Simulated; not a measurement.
Single-point calculation, with input and output: PtSe2 (part 2 of 2)

The same run, continued: PtSe2 (slab, 12 atoms in the cell); DFT PBEsol, scalar-relativistic, plane waves, PAW, no spin polarisation; cutoff 420 eV, 9×7×1 k-mesh, Gaussian smearing of 0.1 eV. The structure derives from an entry of the Crystallography Open Database. It belongs to a series of runs on one base structure; here: (1 0 0) slab cut from the bulk.

## Output, continued
```
  k-point 1: bands = ["-95.6118", "-95.4224", "-95.2056", "-94.1019", "-49.8408", "-49.8303", "-49.7141", "-49.6565", "-49.6392", "-49.5333", "-49.4332", "-49.4220", "-49.2993", "-48.3852", "-48.3536", "-48.2743", "-45.0273", "-45.0148", "-45.0090", "-44.9645", "-44.9626", "-44.9502", "-44.9394", "-44.9387", "-44.9139", "-44.9117", "-44.7712", "-44.7695", "-44.7609", "-44.7480", "-44.7456", "-44.7359", "-44.7289", "-44.7232", "-44.7083", "-44.7055", "-44.6468", "-44.6399", "-44.6327", "-44.6324", "-44.6304", "-44.6157", "-44.6123", "-44.6120", "-44.6103", "-44.6081", "-44.2797", "-44.2789", "-44.1890", "-44.1612", "-44.1394", "-43.8026", "-43.8008", "-43.7157", "-43.7153", "-43.6874", "-11.5834", "-11.0866", "-10.4840", "-9.7998", "-9.4483", "-9.2028", "-9.0131", "-8.0187", "-3.0225", "-2.8464", "-2.5870", "-2.3192", "-2.1108", "-1.9893", "-1.9104", "-1.7452", "-1.6233", "-1.2850", "-0.9528", "-0.8425", "-0.5861", "-0.2723", "-0.1143", "0.0934", "0.1346", "0.2080", "0.4468", "0.6142", "0.8870", "0.9558", "1.0555", "1.1554", "1.4573", "1.5108", "1.6270", "2.0406", "2.0645", "2.1878", "2.5022", "2.6172", "2.7760", "3.3585", "4.1003", "4.1270", "4.3186", "4.3723", "4.7497", "4.9758", "5.3760", "5.5346", "5.8130", "5.8777", "6.2209", "7.7436", "8.2525", "8.4784", "8.6564", "8.7695", "9.0743", "9.3621", "9.5078", "9.5810", "9.9717", "10.5166"]
  k-point 2: bands = ["-95.6118", "-95.4224", "-95.2056", "-94.1019", "-49.8408", "-49.8303", "-49.7142", "-49.6565", "-49.6392", "-49.5333", "-49.4332", "-49.4220", "-49.2993", "-48.3852", "-48.3536", "-48.2743", "-45.0273", "-45.0148", "-45.0090", "-44.9645", "-44.9626", "-44.9502", "-44.9394", "-44.9387", "-44.9139", "-44.9117", "-44.7712", "-44.7694", "-44.7609", "-44.7480", "-44.7456", "-44.7359", "-44.7289", "-44.7231", "-44.7083", "-44.7055", "-44.6468", "-44.6399", "-44.6327", "-44.6324", "-44.6304", "-44.6157", "-44.6124", "-44.6121", "-44.6102", "-44.6081", "-44.2797", "-44.2789", "-44.1890", "-44.1612", "-44.1394", "-43.8026", "-43.8008", "-43.7157", "-43.7153", "-43.6874", "-11.3203", "-10.8535", "-10.3290", "-9.8138", "-9.6403", "-9.5409", "-9.2494", "-8.2843", "-3.2296", "-2.6934", "-2.4655", "-2.2997", "-2.0908", "-2.0240", "-1.9343", "-1.6912", "-1.6734", "-1.1520", "-0.9104", "-0.8517", "-0.4717", "-0.2008", "-0.0885", "0.0507", "0.0982", "0.2611", "0.4335", "0.6628", "0.9644", "1.0240", "1.1104", "1.3236", "1.6077", "1.6175", "1.6827", "1.9489", "2.2136", "2.2583", "2.4820", "2.5980", "2.9041", "3.4861", "3.6872", "3.9926", "4.1099", "4.3407", "4.7673", "5.1066", "5.1987", "5.5460", "5.5720", "5.8880", "6.0562", "7.7270", "8.0879", "8.5368", "8.6752", "9.0587", "9.2496", "9.4305", "9.5342", "9.8879", "10.0798", "10.4733"]
  k-point 19: bands = ["-95.6117", "-95.4223", "-95.2056", "-94.1018", "-49.8405", "-49.8361", "-49.7139", "-49.6622", "-49.6390", "-49.5331", "-49.4389", "-49.4217", "-49.2991", "-48.3902", "-48.3534", "-48.2741", "-45.0270", "-45.0153", "-45.0091", "-44.9642", "-44.9626", "-44.9500", "-44.9394", "-44.9387", "-44.9144", "-44.9113", "-44.7708", "-44.7699", "-44.7610", "-44.7477", "-44.7456", "-44.7357", "-44.7290", "-44.7231", "-44.7087", "-44.7051", "-44.6466", "-44.6399", "-44.6336", "-44.6318", "-44.6300", "-44.6164", "-44.6123", "-44.6118", "-44.6102", "-44.6078", "-44.2794", "-44.2793", "-44.1888", "-44.1613", "-44.1393", "-43.8022", "-43.8009", "-43.7157", "-43.7155", "-43.6873", "-10.1248", "-10.0062", "-9.8807", "-9.7971", "-9.6831", "-9.6125", "-8.9325", "-8.2220", "-3.4248", "-3.3553", "-2.8045", "-2.7232", "-2.3590", "-2.2611", "-1.8873", "-1.8586", "-1.5488", "-1.2836", "-1.2023", "-0.9161", "-0.5883", "-0.5212", "-0.2995", "-0.1901", "0.0827", "0.1732", "0.4673", "0.5598", "0.5718", "0.7540", "0.8450", "0.8754", "1.0641", "1.1304", "1.4683", "1.5603", "1.6612", "1.7600", "1.9169", "2.1573", "2.3794", "2.4872", "2.9524", "3.5874", "3.6413", "3.9082", "4.8522", "5.1295", "5.3740", "5.5922", "5.9556", "6.0963", "6.1910", "8.4370", "8.7158", "8.9317", "9.2371", "9.3527", "9.6715", "9.8682", "10.4367", "11.0684", "11.2169", "11.4700"]
```

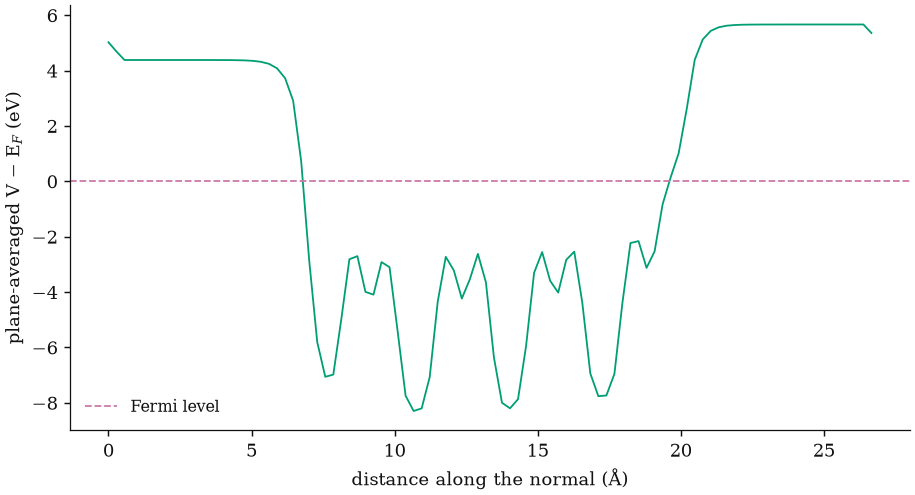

Figure 1. Plane average of the electrostatic potential energy of an electron across the cell, from the Fermi level. The vacuum level lies 5.67 eV above the Fermi level on the upper side and 4.38 eV on the lower.

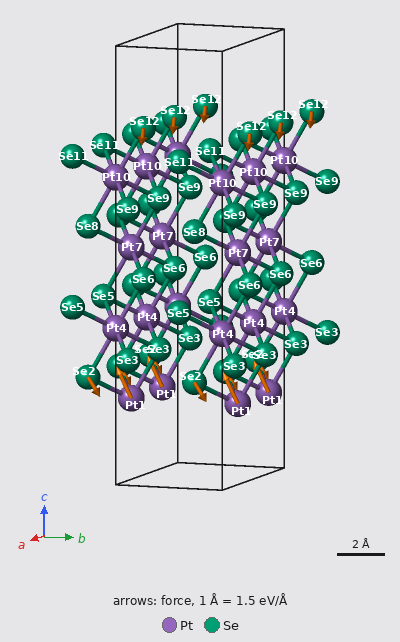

Figure 2. Forces on the atoms as orange arrows (ball-and-stick view of the 2 × 1 repeat of the cell, with the vacuum cut short, seen slightly off an axis; bonded neighbours outside the cell are drawn too; atoms are numbered from 1 in the order of the input); the smallest are left out. The largest act on Pt1 (2.24 eV/Å); Se2 (1.50 eV/Å); Se12 (1.14 eV/Å). The geometry is not a stationary point of this energy.

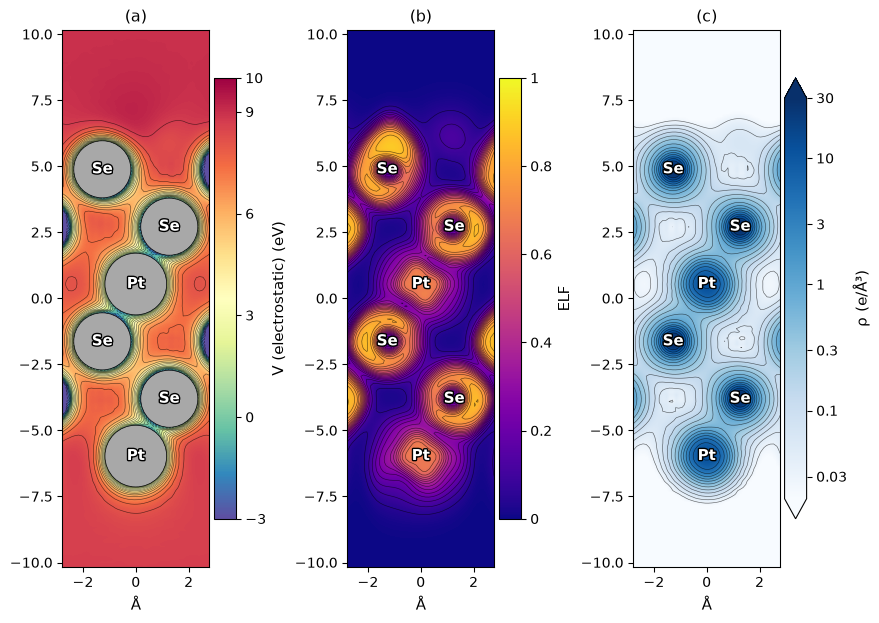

Figure 3. (a) electrostatic potential (local pseudopotential plus Hartree) felt by an electron; (b) electron localisation function; (c) valence electron density on the (100) plane of the calculation cell, a cut from vacuum to vacuum. Grey discs, where drawn, cover atomic cores. Pt–Se (2.51 Å): the density is about 0.56 e/Å³ at the midpoint; the ELF is about 0.45 at the midpoint. The density dies away to nearly zero in the vacuum. The strong features right at Pt lie inside the PAW spheres (semicore, d or f shells) and say nothing about bonding. In a PAW calculation such maps are meaningful between the atoms, not at the nuclei.

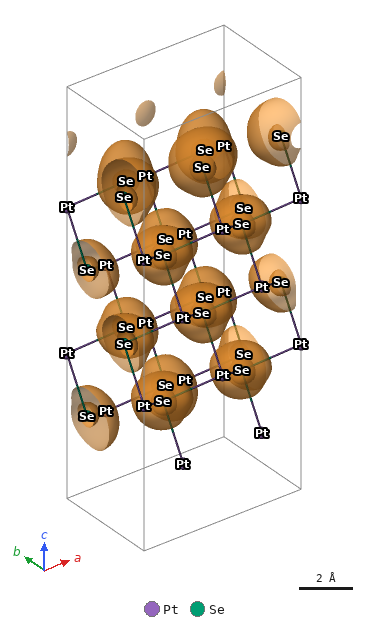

Figure 4. Isosurface of the ELF at 0.6 (orange), seen at an oblique angle. Only the valence region is drawn (cores and ρ < 0.01 e/Å³ removed). Sticks mark near contacts. Counts are for one cell; the picture repeats the cell along the surface.  Values along the shortest contacts: Pt–Se (2.51 Å): the ELF is about 0.45 at the midpoint.

This output came from the following input.

## Input
```yaml
crystal:
  lattice:
    - [3.7607249071, 0.0, 0.0]
    - [0.0, 4.8633103101, 0.0]
    - [0.0, 0.0, 26.9419054559]
  atoms:
    - { symbol: Pt, position: [0.5, 0.0, 0.278376747] }
    - { symbol: Se, position: [0.0, 0.7393245392, 0.3186718839] }
    - { symbol: Se, position: [0.5, 0.2606754608, 0.3589670208] }
    - { symbol: Pt, position: [0.0, 0.0, 0.3992621577] }
    - { symbol: Se, position: [0.5, 0.7393245392, 0.4395572946] }
    - { symbol: Se, position: [0.0, 0.2606754608, 0.4798524315] }
    - { symbol: Pt, position: [0.5, 0.0, 0.5201475685] }
    - { symbol: Se, position: [0.0, 0.7393245392, 0.5604427054] }
    - { symbol: Se, position: [0.5, 0.2606754608, 0.6007378423] }
    - { symbol: Pt, position: [0.0, 0.0, 0.6410329792] }
    - { symbol: Se, position: [0.5, 0.7393245392, 0.6813281161] }
    - { symbol: Se, position: [0.0, 0.2606754608, 0.721623253] }
basis:
  ecutwfc: 420
kpoints:
  mp_grid: { grid: [9, 7, 1] }
hamiltonian:
  xc: pbesol
scf:
  occupations: { method: gaussian, width: 0.1 }
output:
  forces: true
  stress: true
  eigenvalues: true
  write_density: true
  write_potential: true
  elf: true
  volumetric_format: npy
efield:
  axis: 3
  dipole_correction: true
  ramp_width: 0.04
```

Launch command:
```bash
dft run input.yaml --threads 1 --pin off --max-ram 2560MiB --backend cpu --events-out ev --progress --plain --runs-dir out
```

## Results in brief

| quantity | value |
| --- | --- |
| outcome | converged |
| electrons treated | 200 |
| free energy | −92929.6874 eV |
| work function, top face | 5.67 eV |
| work function, bottom face | 4.38 eV |
| Fermi energy | 3.774 eV |
| gap on the k-point mesh | none (metallic) |
| work function (upper face) | 5.67 eV |
| largest force (length of the vector) | 2.240 eV/Å |
| hardware | 1 thread of Arm Neoverse V2, 24 GiB of memory available, shared host |
| wall time | 3.9 min |
| peak memory | 1.2 GiB |

## Remarks

Warnings of the run: the exchange-correlation potential is rough where the density is thin. Spin–orbit coupling is left out, which matters for Pt.
